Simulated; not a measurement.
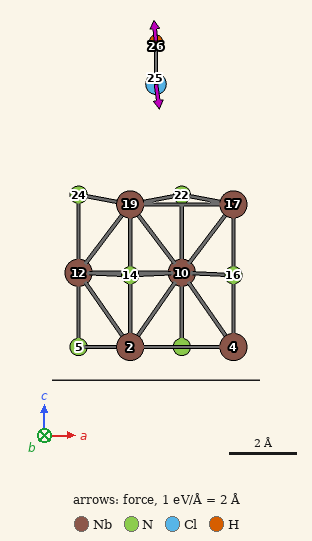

Starting geometry of a slab of composition Nb12HN12Cl (cut from the Fm-3m phase) with the computed forces as purple arrows. A ball-and-stick model of the cell of the calculation, outlined in the plane, without the vacuum (origin shifted), seen along the b axis.

Case: 1 HCl a cell, upright, over a bridge N-Nb site. The slab is the (1 0 0) face of NbN with HCl on it. 8 atoms are held fixed.

The calculation used an electronic-structure code, DFT PBE+D3(BJ), scalar-relativistic, plane waves, PAW.

The input:
```yaml
crystal:
  lattice:
    - [6.2011598392, 0.0, 0.0]
    - [0.0, 6.2011598392, 0.0]
    - [0.0, 0.0, 23.6676821736]
  atoms:
    - { symbol: Nb, position: [0.5, 0.5, 0.3380136652] }
    - { symbol: Nb, position: [0.5, 0.0, 0.3380136652] }
    - { symbol: Nb, position: [0.0, 0.5, 0.3380136652] }
    - { symbol: Nb, position: [0.0, 0.0, 0.3380136652] }
    - { symbol: "N", position: [0.25, 0.25, 0.3380136652] }
    - { symbol: "N", position: [0.25, 0.75, 0.3380136652] }
    - { symbol: "N", position: [0.75, 0.25, 0.3380136652] }
    - { symbol: "N", position: [0.75, 0.75, 0.3380136652] }
    - { symbol: Nb, position: [0.75, 0.75, 0.43219211] }
    - { symbol: Nb, position: [0.75, 0.25, 0.43219211] }
    - { symbol: Nb, position: [0.25, 0.75, 0.43219211] }
    - { symbol: Nb, position: [0.25, 0.25, 0.43219211] }
    - { symbol: "N", position: [0.5, 0.5, 0.429064753] }
    - { symbol: "N", position: [0.5, 0.0, 0.429064753] }
    - { symbol: "N", position: [0.0, 0.5, 0.429064753] }
    - { symbol: "N", position: [0.0, 0.0, 0.429064753] }
    - { symbol: Nb, position: [0.0, 0.0, 0.5188632085] }
    - { symbol: Nb, position: [0.0, 0.5, 0.5188632085] }
    - { symbol: Nb, position: [0.5, 0.0, 0.5188632085] }
    - { symbol: Nb, position: [0.5, 0.5, 0.5188632085] }
    - { symbol: "N", position: [0.75, 0.75, 0.5312268289] }
    - { symbol: "N", position: [0.75, 0.25, 0.5312268289] }
    - { symbol: "N", position: [0.25, 0.75, 0.5312268289] }
    - { symbol: "N", position: [0.25, 0.25, 0.5312268289] }
    - { symbol: Cl, position: [0.625, 0.375, 0.6715024999] }
    - { symbol: H, position: [0.625, 0.375, 0.7257029912] }
basis:
  ecutwfc: 420
kpoints:
  mp_grid: { grid: [3, 3, 1] }
hamiltonian:
  xc: pbe
  dispersion: d3bj
scf:
  occupations: { method: gaussian, width: 0.1 }
output:
  forces: true
  eigenvalues: true
  write_density: true
  write_potential: true
  elf: true
  volumetric_format: npy
relax:
  adjacent_minimum: "off"
  f_tol: 0.04
  max_steps: 100
  constraints: [{ sites: [0, 1, 2, 3, 4, 5, 6, 7] }]
efield:
  axis: 3
  dipole_correction: true
  ramp_width: 0.04
```

Command:
```bash
dft run input.yaml --threads 4 --pin off --max-ram 10240MiB --backend cpu --events-out ev --progress --plain --runs-dir out
```

What follows when this structure is relaxed?

It isn't relaxed: the largest force vector, on Cl25, is 0.39 eV/Å. The final displacements have little in common with the starting forces (cosine between the two patterns −0.19). The energy falls by 1.921 eV per cell of the calculation in 36 accepted moves (40 points after the start). Largest force component left free by the constraints: 0.39 eV/Å at the start, 0.02 eV/Å at the end. The line search rejected the trial steps at points 4, 30, 35, 38 of the run, counted from 0. H26 moves most: 4.48 Å at 48° to the normal (−c side). By element the largest moves are H 4.48 Å, Cl 1.34 Å, N 0.58 Å, Nb 0.18 Å. The cell doesn't change. Near-neighbour distances that change, for instance: N23–H26 5.657 → 1.037 Å, Nb20–Cl25 3.775 → 2.427 Å, Cl25–H26 1.283 → 2.631 Å, Nb11–N23 2.344 → 2.949 Å. New near contacts form, among them: N23–H26 (5.66 → 1.04 Å), Nb20–Cl25 (3.78 → 2.43 Å). Near contacts open, among them: Cl25–H26 (1.28 → 2.63 Å). Bond angles that change, for instance: Nb18–N23–Nb19 164.8° → 133.0°, Nb17–N23–Nb20 164.8° → 136.7°, Nb18–N22–Nb19 164.8° → 178.0°.

Limits of the set-up: the periodic images lie only 6.2 Å apart, so the values are limited by the cell's size.

Timing: a run of the PBE+D3(BJ) relaxation behind this (26 atoms in its input) needed 16 min (wall time) on 4 threads of Arm Neoverse V2, with a peak memory of 2.4 GiB. The host was shared with other jobs. The program was a development build.
